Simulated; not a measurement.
**Nudged elastic band, with input and output: Ba₄Cd₇Ge₈ (part 3 of 3)**

Ba₄Cd₇Ge₈ (defect cell, 19 atoms in the cell); DFT with PBE, PAW plane waves, no spin polarisation; cutoff 420 eV, 2×2×3 k-mesh, cold smearing of 0.15 eV. The structure derives from an entry of the Crystallography Open Database.

Geometry of the input (Å; fractional positions):
```
0.0000  9.5049  0.0000
9.5049  0.0000  0.0000
2.3762  2.3762  -5.8110
Ge 0.1921  0.1920  0.2296
Ge 0.3062  0.3036  0.7776
Cd 0.3736  0.1247  0.5045
Cd 0.1243  0.3745  0.5008
Ba -0.0004  -0.0014  0.0036
Ge 0.1933  0.6953  0.2290
Ge 0.3071  0.8041  0.7792
Cd 0.3774  0.6264  0.4912
Cd 0.1251  0.8743  0.5032
Ba 0.0011  0.5007  -0.0003
Ge 0.6942  0.1926  0.2278
Ge 0.8079  0.3048  0.7765
Cd 0.6272  0.3708  0.5012
Ba 0.4999  0.0008  0.0007
Ge 0.6956  0.6972  0.2206
Ge 0.8071  0.8084  0.7747
Cd 0.8754  0.6219  0.4986
Cd 0.6225  0.8804  0.4903
Ba 0.4997  0.4970  0.0016
```

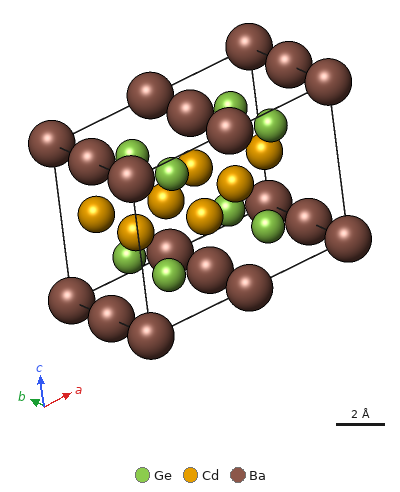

Fig. 1: The input geometry (spheres-only view of the cell of the calculation, seen slightly off an axis).

### Output, continued
```
  k-point 7: bands = ["-93.1748", "-92.9569", "-92.9568", "-92.9458", "-92.9457", "-92.9455", "-92.9454", "-54.2990", "-54.2047", "-54.1752", "-54.0144", "-54.0143", "-54.0120", "-54.0104", "-54.0081", "-54.0066", "-54.0052", "-54.0041", "-54.0005", "-54.0002", "-53.9998", "-53.9997", "-53.9996", "-53.9985", "-53.9776", "-53.9774", "-53.9772", "-53.9770", "-18.1812", "-18.1670", "-18.1669", "-18.1372", "-14.5835", "-14.5833", "-14.5227", "-14.5221", "-14.5210", "-14.5208", "-14.4702", "-14.4701",
      "-14.4680", "-14.4677", "-14.4273", "-14.4272", "-14.4179", "-14.4151", "-14.3978", "-14.3976", "-14.3894", "-14.3888", "-14.3754", "-14.3748", "-14.3735", "-14.3732", "-14.3582", "-14.3579", "-14.3579", "-14.3575", "-14.3026", "-14.3024", "-14.3023", "-14.3021", "-14.2974", "-14.2973", "-14.2962", "-14.2962", "-14.2869", "-14.2869", "-14.2857", "-14.2856", "-14.2556", "-14.2555", "-3.6153", "-3.5194", "-3.5122", "-3.5072", "-3.4926", "-3.4769", "-3.4592", "-3.4574",
      "-3.4518", "-3.4294", "-3.4139", "-3.3856", "-0.1254", "0.1982", "0.3239", "0.3379", "0.5136", "0.7174", "0.7803", "0.7915", "0.8381", "0.9181", "0.9406", "0.9564", "0.9736", "0.9878", "0.9964", "1.0334", "1.0484", "1.0736", "1.1088", "1.1143", "1.1343", "1.1499", "1.1635", "1.1826", "1.1947", "1.2007", "1.2196", "1.2247", "1.2403", "1.2434", "1.2504", "1.2549", "1.2814", "1.3393", "1.3462", "1.4193",
      "1.5827", "1.6086", "1.7571", "2.2620", "2.7065", "2.7122", "3.3706", "5.3992", "6.4285", "6.5647", "6.5787", "6.7135", "6.7545", "7.0239", "7.2654", "7.3596", "7.5214", "7.9877", "8.0453", "8.4710", "8.5288", "8.8231", "9.0488", "9.0742", "9.1623", "9.4259", "9.7537", "10.0787", "10.4385", "10.4408", "11.5134", "11.9128", "11.9928", "12.1495", "12.2012", "12.2580", "12.3197", "12.3677", "12.3780", "12.6109",
      "12.6562", "12.7053", "12.8247", "13.0300", "13.1454", "13.2762", "13.3495", "13.4331", "13.4705", "13.5361", "13.7323", "13.9054", "14.2808", "14.5435", "14.6272", "14.6501"]
this run last wrote the band of iteration 4 to [file]
--- NEB band (7 images, 4 band iterations, 166 SCF iterations, 56 more in tests of the images' electronic states and relaxations of end points) ---
  forward barrier  = 0.784859 eV
  backward barrier = 0.784813 eV
  lagrangian_above_aufbau_ev (what the smearing adds, to first order; not taken off the barriers): saddle image -0.023535 eV, end points -0.013658 and -0.013608 eV
  climbing image's point = of an order that was not read
  energies are F+E_penalty+E_count in eV, relative to image 0
  image     s (Å)  Δ vs image 0  max|band force component| (eV/Å)
      0    0.0000      0.000000                                 —
      1    0.5921      0.166102                          2.251e-2
      2    1.1841      0.571441                          3.087e-2
  *   3    1.7760      0.784859                          2.257e-2
      4    2.3681      0.571463                          3.037e-2
      5    2.9603      0.165953                          2.230e-2
      6    3.5526      0.000047                                 —
  climbing-image geometry (image 3):
  cell:  # Å, volume = 524.9800 Å³
    - [0.0, 9.504858, 4.1e-7]
    - [9.504858, 0.0, 4.1e-7]
    - [2.37621475, 2.37621475, -5.8110078]
  atoms:
    - { symbol: Ge, position: [0.2167028991352874, 0.21622648124201055, 0.1947816431550935] }
    - { symbol: Ge, position: [0.31110363262148344, 0.31049978026094294, 0.7581894449977231] }
    - { symbol: Cd, position: [0.37820881665680256, 0.11892413407077493, 0.49190548670183776] }
    - { symbol: Cd, position: [0.1194987071339349, 0.3777284968793234, 0.4919342958346825] }
    - { symbol: Ba, position: [0.0003089516002804424, -0.00021577532629636344, 0.0002980986100991866] }
    - { symbol: Ge, position: [0.19624853580321144, 0.7045591494075918, 0.21944354125840315] }
    - { symbol: Ge, position: [0.295561844896181, 0.803840534741425, 0.7812695374390948] }
    - { symbol: Cd, position: [0.36572864304219443, 0.634349410499091, 0.5003768735201626] }
    - { symbol: Cd, position: [0.00033540618500280117, 0.9997910878460888, 0.5005086088766127] }
    - { symbol: Ba, position: [0.00031122980352522867, 0.4997880020121845, 0.00038206577566625313] }
    - { symbol: Ge, position: [0.7050288497329873, 0.19569829815565343, 0.21945407661902308] }
    - { symbol: Ge, position: [0.8044180788880314, 0.2950448531244029, 0.7812742046730059] }
    - { symbol: Cd, position: [0.6349446051388683, 0.36516213850061496, 0.5003705013234773] }
    - { symbol: Ba, position: [0.5003277489385926, -0.00022187690031131143, 0.0003636246592320767] }
    - { symbol: Ge, position: [0.689577385165393, 0.6890097063972922, 0.24257079350795743] }
    - { symbol: Ge, position: [0.7838837276747461, 0.7833715006236834, 0.8059789922809045] }
    - { symbol: Cd, position: [0.8811699154481114, 0.6218750177097312, 0.5088265944357132] }
    - { symbol: Cd, position: [0.6223872556797684, 0.8806131379445867, 0.5088298014732817] }
    - { symbol: Ba, position: [0.5003274764555988, 0.4997689278112104, 0.00038419985802922146] }
```

### The last band as extended XYZ (Å, eV, eV/Å)
```
19
Lattice="0.0000 9.5049 0.0000 9.5049 0.0000 0.0000 2.3762 2.3762 -5.8110" Properties=species:S:1:pos:R:3:forces:R:3 image=0 energy=-115946.19865
Ge    2.3613    2.2562   -1.2763   -0.0040  -0.0005  -0.0047
Ge    4.7498    4.8216   -4.5257    0.0002  -0.0011  -0.0016
Cd    2.3810    4.7163   -2.7745   -0.0045  -0.0011   0.0037
Cd    4.6795    2.3426   -2.9583    0.0027   0.0008   0.0002
Ba    0.0170   -0.0163   -0.0038   -0.0006   0.0017   0.0011
Ge    7.0968    2.3542   -1.2902    0.0041  -0.0032  -0.0050
Ge    9.5293    4.7849   -4.5261    0.0002  -0.0020   0.0032
Cd    7.1389    4.7434   -2.9080    0.0007   0.0000  -0.0012
Cd    9.5348    2.3472   -2.9092    0.0046  -0.0038   0.0017
Ba    4.7256   -0.0005   -0.0673   -0.0032  -0.0031  -0.0047
Ge    2.3913    7.1577   -1.2794   -0.0031   0.0014  -0.0068
Ge    4.7235    9.4914   -4.5382   -0.0006   0.0037   0.0076
Cd    4.6707    7.2115   -2.9088    0.0021  -0.0011   0.0005
Ba    0.0019    4.7805    0.0617    0.0030   0.0028   0.0022
Ge    7.0610    7.1330   -1.2923    0.0002   0.0005   0.0025
Ge    9.6244    9.5211   -4.5417    0.0028   0.0018   0.0049
Cd    7.1653    9.5028   -3.0436   -0.0004   0.0032  -0.0017
Cd    9.5405    7.2027   -2.8588   -0.0020  -0.0026  -0.0013
Ba    4.7437    4.7623   -0.0026   -0.0023   0.0027  -0.0006
19
Lattice="0.0000 9.5049 0.0000 9.5049 0.0000 0.0000 2.3762 2.3762 -5.8110" Properties=species:S:1:pos:R:3:forces:R:3 image=1 energy=-115946.03255
Ge    2.4757    2.3697   -1.1946   -0.0472  -0.1005  -0.0693
Ge    4.7328    4.8105   -4.4581    0.0248  -0.0079  -0.0286
Cd    2.3375    4.7608   -2.8036    0.0481  -0.0290   0.0321
Cd    4.7317    2.3203   -2.9055    0.0095  -0.0020  -0.0232
Ba    0.0478   -0.0461   -0.0028    0.0196  -0.0190  -0.0004
Ge    7.2230    2.3728   -1.2952    0.0164  -0.0250  -0.0007
Ge    9.5099    4.6600   -4.5215    0.0252  -0.0167   0.0006
Cd    7.1603    4.7224   -2.9084   -0.0170   0.0170   0.0001
Cd    9.8701    2.0129   -2.9085   -0.3647   0.3642   0.0005
Ba    4.7478   -0.0039   -0.0192    0.0240  -0.0201  -0.0078
Ge    2.3805    7.2020   -1.2727    0.0195  -0.0289  -0.0006
Ge    4.6806    9.5024   -4.5439    0.0291  -0.0196   0.0005
Cd    4.6392    7.2436   -2.9083    0.0313  -0.0314  -0.0001
Ba    0.0055    4.7588    0.0135    0.0204  -0.0243   0.0079
Ge    7.0724    7.1499   -1.3586    0.0078  -0.0249   0.0285
Ge    9.5128    9.4071   -4.6220    0.1005   0.0475   0.0693
Cd    7.1218    9.5453   -3.0130    0.0291  -0.0480  -0.0322
Cd    9.5626    7.1512   -2.9112    0.0020  -0.0096   0.0235
Ba    4.7263    4.7804   -0.0029    0.0215  -0.0217   0.0000
19
Lattice="0.0000 9.5049 0.0000 9.5049 0.0000 0.0000 2.3762 2.3762 -5.8110" Properties=species:S:1:pos:R:3:forces:R:3 image=2 energy=-115945.62721
Ge    2.5242    2.4648   -1.1452    0.0179  -0.0777  -0.0451
Ge    4.7362    4.7854   -4.4199    0.0090  -0.0105   0.0012
Cd    2.3096    4.7697   -2.8347    0.0352  -0.0129   0.0276
Cd    4.7515    2.3072   -2.8773    0.0173  -0.0154  -0.0217
Ba    0.0337   -0.0318   -0.0023    0.0577  -0.0554  -0.0026
Ge    7.2311    2.3798   -1.2852    0.0586  -0.0320  -0.0099
Ge    9.5034    4.6523   -4.5307    0.0321  -0.0588   0.0096
Cd    7.1928    4.6904   -2.9080   -0.0200   0.0200   0.0001
Cd   10.2738    1.6102   -2.9086   -0.4409   0.4389   0.0025
Ba    4.7521   -0.0014   -0.0034    0.0277  -0.0275   0.0036
Ge    2.3795    7.2158   -1.2720    0.0200  -0.0139   0.0118
Ge    4.6672    9.5039   -4.5440    0.0142  -0.0202  -0.0119
Cd    4.6435    7.2399   -2.9080    0.0210  -0.0210  -0.0001
Ba    0.0035    4.7551   -0.0016    0.0278  -0.0282  -0.0036
Ge    7.0980    7.1469   -1.3962    0.0104  -0.0090  -0.0013
Ge    9.4182    9.3592   -4.6709    0.0777  -0.0179   0.0451
Cd    7.1134    9.5736   -2.9813    0.0131  -0.0350  -0.0276
Cd    9.5763    7.1319   -2.9388    0.0154  -0.0173   0.0221
Ba    4.7323    4.7748   -0.0025    0.0058  -0.0062   0.0001
19
Lattice="0.0000 9.5049 0.0000 9.5049 0.0000 0.0000 2.3762 2.3762 -5.8110" Properties=species:S:1:pos:R:3:forces:R:3 image=3 energy=-115945.41379
Ge    2.5180    2.5226   -1.1319    0.0103   0.0106  -0.0073
Ge    4.7529    4.7586   -4.4058   -0.0050  -0.0055   0.0169
Cd    2.2992    4.7637   -2.8585    0.0029   0.0037  -0.0016
Cd    4.7592    2.3048   -2.8586    0.0036   0.0029  -0.0013
Ba   -0.0013    0.0036   -0.0017    0.0020   0.0021  -0.0049
Ge    7.2182    2.3868   -1.2752    0.0222  -0.0026   0.0063
Ge    9.4969    4.6657   -4.5400    0.0027  -0.0223  -0.0066
Cd    7.2184    4.6652   -2.9077   -0.0211   0.0212   0.0001
Cd   10.6922    1.1925   -2.9085   -0.0020  -0.0016   0.0046
Ba    4.7513    0.0039   -0.0022   -0.0003   0.0003   0.0000
Ge    2.3816    7.2227   -1.2752   -0.0028   0.0226   0.0064
Ge    4.6608    9.5024   -4.5400   -0.0223   0.0026  -0.0067
Cd    4.6598    7.2240   -2.9077    0.0215  -0.0214   0.0000
Ba   -0.0012    4.7564   -0.0021    0.0001  -0.0005  -0.0001
Ge    7.1253    7.1307   -1.4096    0.0053   0.0049  -0.0169
Ge    9.3610    9.3659   -4.6836   -0.0107  -0.0104   0.0072
Cd    7.1199    9.5845   -2.9568   -0.0034  -0.0028   0.0018
Cd    9.5792    7.1248   -2.9568   -0.0029  -0.0035   0.0020
Ba    4.7511    4.7565   -0.0022    0.0000  -0.0003   0.0003
19
Lattice="0.0000 9.5049 0.0000 9.5049 0.0000 0.0000 2.3762 2.3762 -5.8110" Properties=species:S:1:pos:R:3:forces:R:3 image=4 energy=-115945.62719
Ge    2.4608    2.5293   -1.1446   -0.0779   0.0184  -0.0447
Ge    4.7802    4.7424   -4.4192   -0.0101   0.0086   0.0012
Cd    2.3021    4.7566   -2.8765   -0.0154   0.0176  -0.0220
Cd    4.7657    2.3156   -2.8341   -0.0130   0.0350   0.0279
Ba   -0.0363    0.0392   -0.0015   -0.0555   0.0582  -0.0032
Ge    7.2118    2.3852   -1.2712   -0.0141   0.0202   0.0117
Ge    9.4990    4.6726   -4.5432   -0.0202   0.0142  -0.0120
Cd    7.2347    4.6494   -2.9073   -0.0207   0.0208   0.0000
Cd   11.1105    0.7745   -2.9080    0.4386  -0.4411   0.0029
Ba    4.7505    0.0092   -0.0010   -0.0280   0.0281  -0.0034
Ge    2.3751    7.2362   -1.2845   -0.0323   0.0589  -0.0099
Ge    4.6478    9.5093   -4.5301   -0.0589   0.0320   0.0096
Cd    4.6855    7.1989   -2.9073    0.0203  -0.0203   0.0000
Ba   -0.0060    4.7577   -0.0027   -0.0278   0.0274   0.0034
Ge    7.1421    7.1039   -1.3955   -0.0087   0.0101  -0.0013
Ge    9.3547    9.4236   -4.6702   -0.0185   0.0777   0.0447
Cd    7.1275    9.5821   -2.9381   -0.0172   0.0155   0.0222
Cd    9.5689    7.1188   -2.9806   -0.0350   0.0131  -0.0274
Ba    4.7699    4.7381   -0.0019   -0.0058   0.0057   0.0002
19
Lattice="0.0000 9.5049 0.0000 9.5049 0.0000 0.0000 2.3762 2.3762 -5.8110" Properties=species:S:1:pos:R:3:forces:R:3 image=5 energy=-115946.03270
Ge    2.3661    2.4815   -1.1934   -0.1008  -0.0469  -0.0689
Ge    4.8059    4.7393   -4.4568   -0.0076   0.0245  -0.0288
Cd    2.3158    4.7375   -2.9040   -0.0021   0.0096  -0.0237
Cd    4.7572    2.3439   -2.8023   -0.0292   0.0480   0.0324
Ba   -0.0501    0.0536   -0.0014   -0.0194   0.0202  -0.0006
Ge    7.1984    2.3867   -1.2714   -0.0290   0.0197  -0.0004
Ge    9.4979    4.6866   -4.5425   -0.0195   0.0290   0.0003
Cd    7.2390    4.6456   -2.9070   -0.0309   0.0309   0.0000
Cd   11.5138    0.3711   -2.9073    0.3642  -0.3647   0.0007
Ba    4.7547    0.0117    0.0148   -0.0240   0.0207   0.0081
Ge    2.3686    7.2286   -1.2938   -0.0253   0.0170  -0.0010
Ge    4.6561    9.5163   -4.5203   -0.0168   0.0252   0.0010
Cd    4.7181    7.1669   -2.9070    0.0172  -0.0174   0.0000
Ba   -0.0080    4.7540   -0.0178   -0.0206   0.0235  -0.0081
Ge    7.1456    7.0787   -1.3572   -0.0245   0.0076   0.0286
Ge    9.4031    9.5189   -4.6207    0.0469   0.1006   0.0691
Cd    7.1472    9.5688   -2.9099   -0.0095   0.0022   0.0235
Cd    9.5410    7.1278   -3.0118   -0.0480   0.0291  -0.0322
Ba    4.7760    4.7326   -0.0015   -0.0213   0.0212   0.0001
19
Lattice="0.0000 9.5049 0.0000 9.5049 0.0000 0.0000 2.3762 2.3762 -5.8110" Properties=species:S:1:pos:R:3:forces:R:3 image=6 energy=-115946.19860
Ge    2.2567    2.3669   -1.2746   -0.0041  -0.0001  -0.0038
Ge    4.8160    4.7571   -4.5240    0.0011  -0.0017   0.0005
Cd    2.3363    4.6845   -2.9574    0.0043   0.0033   0.0032
Cd    4.7154    2.3879   -2.7716   -0.0008  -0.0038   0.0014
Ba   -0.0184    0.0232   -0.0034   -0.0001   0.0003   0.0036
Ge    7.1574    2.3987   -1.2766   -0.0013  -0.0061  -0.0084
Ge    9.4863    4.7300   -4.5357    0.0032  -0.0005   0.0064
Cd    7.2065    4.6779   -2.9062   -0.0029   0.0036  -0.0004
Cd   11.8495    0.0368   -2.9073   -0.0031   0.0029   0.0002
Ba    4.7780    0.0093    0.0638    0.0021   0.0017   0.0014
Ge    2.3493    7.1030   -1.2884   -0.0019   0.0027  -0.0060
Ge    4.7823    9.5359   -4.5246   -0.0041   0.0019   0.0050
Cd    4.7372    7.1459   -2.9067    0.0034   0.0001   0.0009
Ba   -0.0054    4.7308   -0.0656   -0.0006  -0.0004  -0.0037
Ge    7.1278    7.0683   -1.2896    0.0005   0.0006  -0.0007
Ge    9.5188    9.6309   -4.5391   -0.0001   0.0023   0.0044
Cd    7.1995    9.5483   -2.8579   -0.0023  -0.0034   0.0017
Cd    9.4978    7.1714   -3.0399    0.0031   0.0005  -0.0043
Ba    4.7577    4.7511   -0.0001    0.0038  -0.0038  -0.0014
```

### Summary

- outcome: converged
- barrier, forward: 0.785 eV
- barrier, backward: 0.785 eV
- electrons treated: 292
- wall time: 5.5 min (CPU time 17 min)
- peak memory: 4.6 GiB

### Notes

The order of the saddle point was not checked.

Hardware used: 4 threads of Intel Xeon 6975P-C (Granite Rapids). The host was shared with other jobs. The program was a development build.
